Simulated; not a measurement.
# A point defect in Zn3In2O6: what the electrons do

Supercell: a = 6.91 Å, b = 6.91 Å, c = 14.30 Å, α = 96.94°, β = 90.00°, γ = 120.00°.

Level of theory: DFT PBE, scalar-relativistic, plane waves, PAW.

Core electrons are frozen (PAW), so the maps are meaningful between the atoms, not at the nuclei.

### 1. The defect

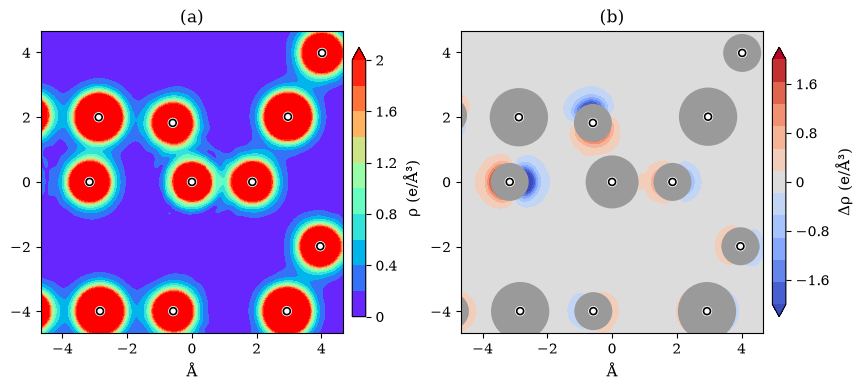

A point defect in Zn3In2O6, in a 44-site supercell (relaxed): (a) valence pseudo-density and (b) its difference from the perfect crystal, on a plane through the defect site (centre) and two of its neighbours; periodic copies of the defect may show near the edges. Circles mark nuclei; grey discs cover the cores in (b).

Host space group R3m; k mesh 2×2×1, Gaussian smearing of 0.05 eV; spin-polarised. The host cell comes from a database of computed structures, not from a measurement. Periodic copies of the defect are only 6.9 Å apart, so its states may overlap. The defect started at one place with small seeded moments; other sites and spin states weren't tried.

Which defect is it: interstitial H, interstitial Li or Ga on a zinc site?

Ga on a zinc site: the site holds an atom whose density differs from that of its host twins. Counted by group (filled d shells left out), the cell holds 1 valence electron more than the perfect one, and no moment. The electron count is odd, yet no moment remains: both spins share partly filled bands (by smearing, or filled at some k-points only), which isn't shown to be the ground state.

### 2. States near the Fermi level

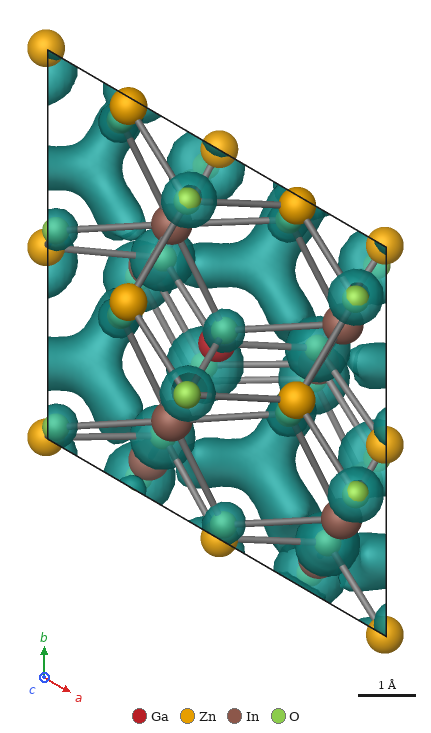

Ga on a zinc site in Zn3In2O6 (44-site supercell, relaxed). Density of the Kohn–Sham states between −0.25 and +0.25 eV from the Fermi level, scaled to one electron: teal surface at 0.006 1/Å³, in the supercell (defect at the centre) seen along the c axis.

Describe this state.

The summed density of these states is spread like a band state of the host: about 10 % of it stands above the even share that like atoms far from the site hold, and about 10 % lies on the five atoms within 2.0 Å of the site, out of 44.
Shares are sums over atomic cells sized by the Bader volumes.
Projected on a minimal set of atomic orbitals, a measure other than the cells, its character is O 2p (30 %), In 5s (20 %) and In 5p (15 %).
The window holds 4.0 one-electron states a cell.
The perfect supercell's gap on this k mesh is 0.5 eV (semilocal functionals narrow gaps, and a coarse mesh can miss the band edges).
The defect cell has no gap at its Fermi level, and these states belong to a host band.

### 3. Changing the charge

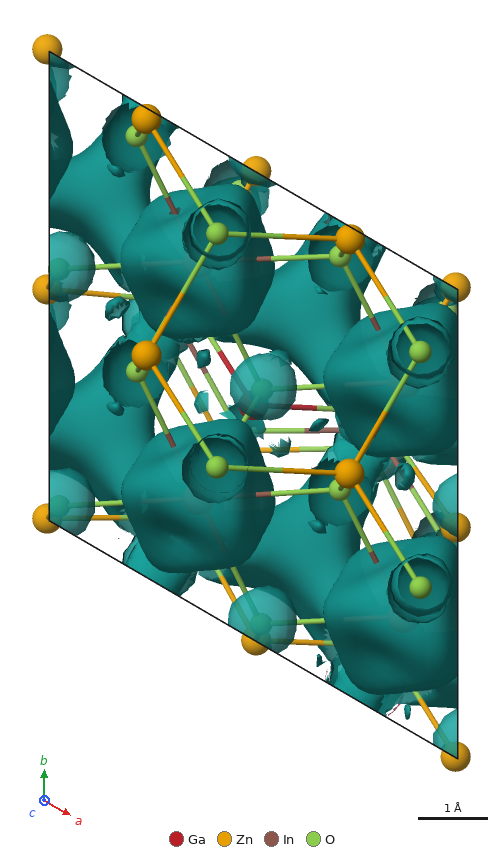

*Ga on a zinc site in Zn3In2O6 (44-site supercell, charge +1 at the neutral defect's positions). Change of density from the neutral defect, for each electron removed, positive where density is lost: teal surfaces at +0.003 and pink ones at −0.003 1/Å³, in the supercell (defect at the centre) seen along the c axis (the regions close to the nuclei are left out). Cores are masked to 0.8 Å (Ga), 0.8 Å (Zn), 0.9 Å (In) and 0.6 Å (O).*

Host space group R3m; k mesh 2×2×1, Gaussian smearing of 0.05 eV; spin-polarised; the charge is compensated by a uniform background, with no correction for the cell's size. The host cell comes from a database of computed structures, not from a measurement. Periodic copies of the defect are only 6.9 Å apart, so its states may overlap. The defect started at one place with small seeded moments; other sites and spin states weren't tried.

Where does the charge come from or go?

The map is the change of the whole density, so it holds the host's screening as well as the carrier: under 10 % of it stands above the even share that like atoms far from the site hold, and about 10 % lies on the five atoms within 2.0 Å of the site, out of 44.
- Shares are sums over atomic cells sized by the Bader volumes.
- Neither charge state keeps a moment in this calculation; in the one with an odd electron count both spins share partly filled bands, which isn't shown to be the ground state.
- The neutral cell has no gap at its Fermi level: its highest electrons sit in a partly filled band, so moments needn't be whole; PBE's narrow gaps, its spreading of carriers and the small cell can add to this.

Time and hardware: 5 timed runs behind this (inputs of 44 atoms) took 9.6 s to 3.5 min of wall time each (median 2.8 min), on 4 threads of Arm Neoverse V1. Launch command: `dft run input.yaml --threads 4 --pin off --max-ram 10240MiB --backend cpu --events-out ev --progress --plain --runs-dir out`. The machines were shared with other jobs. The program was a development build.
